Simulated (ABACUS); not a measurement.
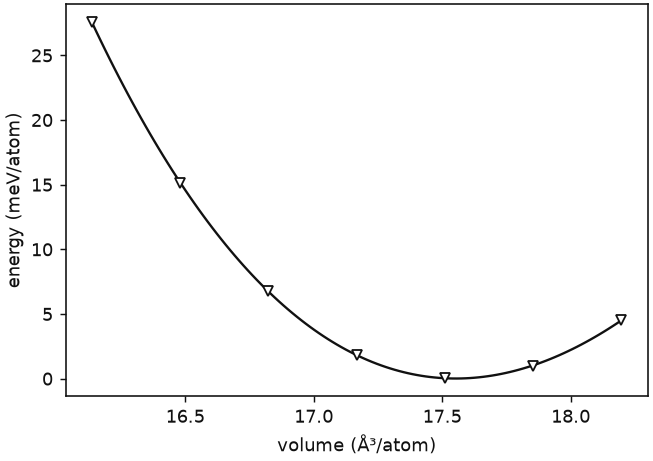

The figure shows the energy against volume for ScGa₃, space group Pm-3m (No. 221).

Cell as given: a = 4.095 Å, b = 4.095 Å, c = 4.095 Å, α = 90.00°, β = 90.00°, γ = 90.00°; 4 atoms.

Calculation (ABACUS 3.10.1): DFT in plane waves or numerical atomic orbitals with pseudopotentials, no spin polarisation; energies at scaled volumes of the given cell, shape and fractions fixed, counted from the fit's minimum, third-order Birch-Murnaghan fit. Level: PBE.

```
         setting                                value
          k mesh                                7×7×7
     occupations                          Fermi–Dirac
  smearing width                              0.05 eV
      potentials  PseudoDojo NC SR 0.4.1 PBE standard
     wave cutoff                              1102 eV
  density cutoff                              4408 eV
program settings                             basis pw
```

This calculation gives: equilibrium volume 17.55 Å³/atom and bulk modulus 65.4 GPa.

Now Ga is replaced by In on all its sites, which gives ScIn₃ in the same structure. The second calculation uses wave cutoff 1074.85 eV. Predict the effect.

The equilibrium volume rises from 17.55 to 23.35 Å³/atom (+33 %) and the bulk modulus falls from 65.4 to 58.6 GPa (−10 %).

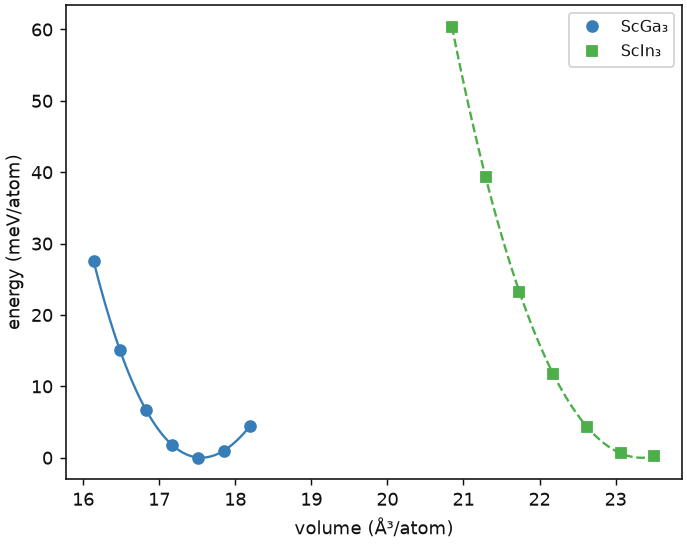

The two results together.

V0 and the bulk modulus come from third-order Birch–Murnaghan fits.

Time and hardware: 16 timed runs behind this (PBE equation of state; inputs of 4 atoms) needed 12 s to 2 min of wall time each (median 16 s), on 4 MPI ranks of Intel Xeon Platinum 8488C (Sapphire Rapids). Launch command: `OMP_NUM_THREADS=1 mpirun -np 4 abacus > log`. The hosts were shared with other jobs, which can slow a run.
